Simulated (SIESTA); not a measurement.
## A series of single points on LaTiO$_{3}$

System: LaTiO$_{3}$ (Pm-3m, 5 atoms in the cell).
Method: Kohn-Sham DFT of a periodic cell, PBEsol, PseudoDojo 0.4 standard, converted to PSML, no spin polarisation (SIESTA 5.4.2).

The 7 runs differ only in the geometry, by an even scaling of the cell at fixed fractional positions. The structure derives from an entry of the Crystallography Open Database.

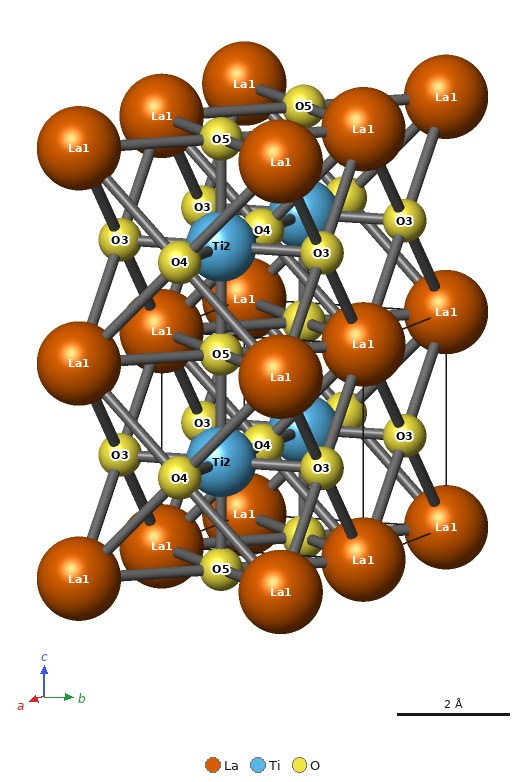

Figure 1. The structure of run 4 (ball-and-stick view of the cell of the calculation, repeated 2 × 1 × 2, seen slightly off an axis; atoms are numbered from 1 in the order of the input). An atom can appear more than once, as a periodic image.

## Input of run 4
```
SystemName                      LaTiO3
SystemLabel                     LaTiO3
NumberOfSpecies                 3
NumberOfAtoms                   5
%block ChemicalSpeciesLabel
  1  57 La
  2  22 Ti
  3   8 O
%endblock ChemicalSpeciesLabel

LatticeConstant                 1.0 Ang
%block LatticeVectors
     3.9200000000     0.0000000000     0.0000000000
     0.0000000000     3.9200000000     0.0000000000
     0.0000000000     0.0000000000     3.9200000000
%endblock LatticeVectors
AtomicCoordinatesFormat         Fractional
%block AtomicCoordinatesAndAtomicSpecies
     0.0000000000     0.0000000000     0.0000000000  1  La
     0.5000000000     0.5000000000     0.5000000000  2  Ti
     0.5000000000     0.0000000000     0.5000000000  3  O
     0.0000000000     0.5000000000     0.5000000000  3  O
     0.5000000000     0.5000000000     0.0000000000  3  O
%endblock AtomicCoordinatesAndAtomicSpecies

%block kgrid.MonkhorstPack
    7   0   0  0.0
    0   7   0  0.0
    0   0   7  0.0
%endblock kgrid.MonkhorstPack
XC.Functional                   GGA
XC.Authors                      PBEsol
PAO.BasisSize                   DZP
PAO.EnergyShift                 0.003 Ry
Mesh.Cutoff                     800 Ry
OccupationFunction              FD
ElectronicTemperature           0.05 eV
MaxSCFIterations                120
SCF.MustConverge                false
SCF.Mixer.Method                Pulay
SCF.Mixer.Weight                0.25
SCF.Mixer.History               8
SCF.DM.Tolerance                5.0e-05
SCF.H.Tolerance                 1.0e-03 eV
WriteForces                     true
Charge.Mulliken                 end
%block PAO.Basis
  La 5
  n=5 0 2
    4.181 0.000
  n=6 0 2
    9.500 0.000
  n=5 1 2
    4.927 0.000
  n=6 1 1
    9.500
  n=5 2 2
    8.463 0.000
  Ti 5
  n=3 0 2
    3.151 0.000
  n=4 0 2
    8.703 0.000
  n=3 1 2
    3.568 0.000
  n=4 1 1
    8.703
  n=3 2 2
    6.267 0.000
%endblock PAO.Basis
```

Command:
```bash
siesta LaTiO3.fdf > LaTiO3.out 2>&1
```

Run 2 differs from it as follows:
```diff
-     3.9200000000     0.0000000000     0.0000000000
-     0.0000000000     3.9200000000     0.0000000000
-     0.0000000000     0.0000000000     3.9200000000
+     3.8670205326     0.0000000000     0.0000000000
+     0.0000000000     3.8670205326     0.0000000000
+     0.0000000000     0.0000000000     3.8670205326
```

## Results, with one run withheld

```tsv
run	volume per atom (Å³)	free energy per atom, from the lowest run given (meV)	pressure (GPa)
1	11.324	39.54	16.59
2	11.565	?	?
3	11.806	6.00	6.25
4	12.047	0.00	1.81
5	12.288	0.38	−2.17
6	12.529	6.35	−5.72
7	12.770	17.45	−8.94
```

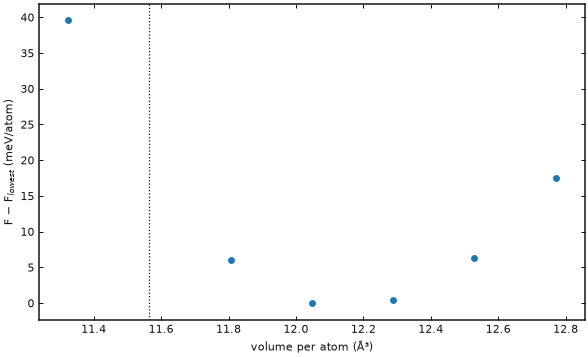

Figure 2. Free energy per atom of the runs given; the dotted line marks run 2.

What should run 2 give?

A cubic polynomial in V^(−2/3) (the Birch–Murnaghan form), fitted to the 6 runs given, misses them by at most 0.03 meV per atom. With x = V^(−2/3) − 0.18961 Å⁻², it reads F = −0.4699 + 413.63 x + 4.7945e+05 x² + 2.554e+05 x³ (meV per atom). At run 2 it gives 18.90 meV per atom, and the run itself gives 18.90. The slope of the fit gives a pressure −dF/dV of 11.07 GPa there, and the run prints 11.02 GPa. The fit has its minimum at 12.153 Å³ per atom, where V d²F/dV² gives 201 GPa: the bulk modulus at this level, since symmetry fixes the shape and the positions.

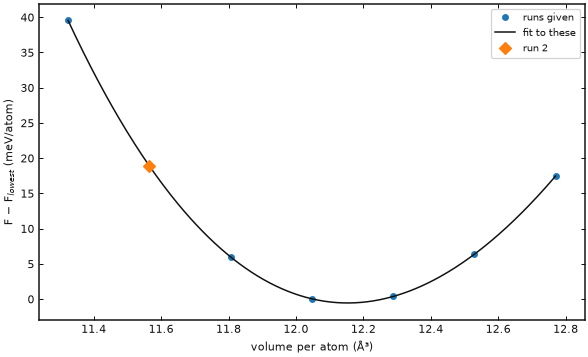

Figure 3. The fit and the withheld run.

## Some lines of the output (run 2)
```
[...]
outcell: Cell volume (Ang**3)        :     57.8268
stepf: Fermi-Dirac step function
siesta: Etot    =     -3914.094961
siesta: FreeEng =     -3914.104757
        iscf     Eharris(eV)        E_KS(eV)     FreeEng(eV)     dDmax    Ef(eV) dHmax(eV)
siesta: E_KS(eV) =            -3923.0153
siesta: E_KS - E_eggbox =     -3923.0153
siesta: Etot    =     -3923.015320
siesta: FreeEng =     -3923.025208
siesta:         Fermi =      -5.415279
siesta: Cell volume =         57.826836 Ang**3
    Orbital volume contribution        =           4.753319 eV
```

Notes: Points of doubt noted for this run: mulliken charges of long orbitals. The cell holds an odd number of electrons but the run has no spin polarisation. With a small basis of atomic orbitals these values can differ much from converged plane-wave results.

Run times: 7 timed runs behind this (PBEsol single point; inputs of 5 atoms) took 2.1 to 2.5 min of wall time each (median 2.2 min), on one thread of Arm Neoverse V2. Launch command of the longest: `siesta < LaTiO3.fdf > LaTiO3.out 2>&1`. The hosts were shared with other jobs.
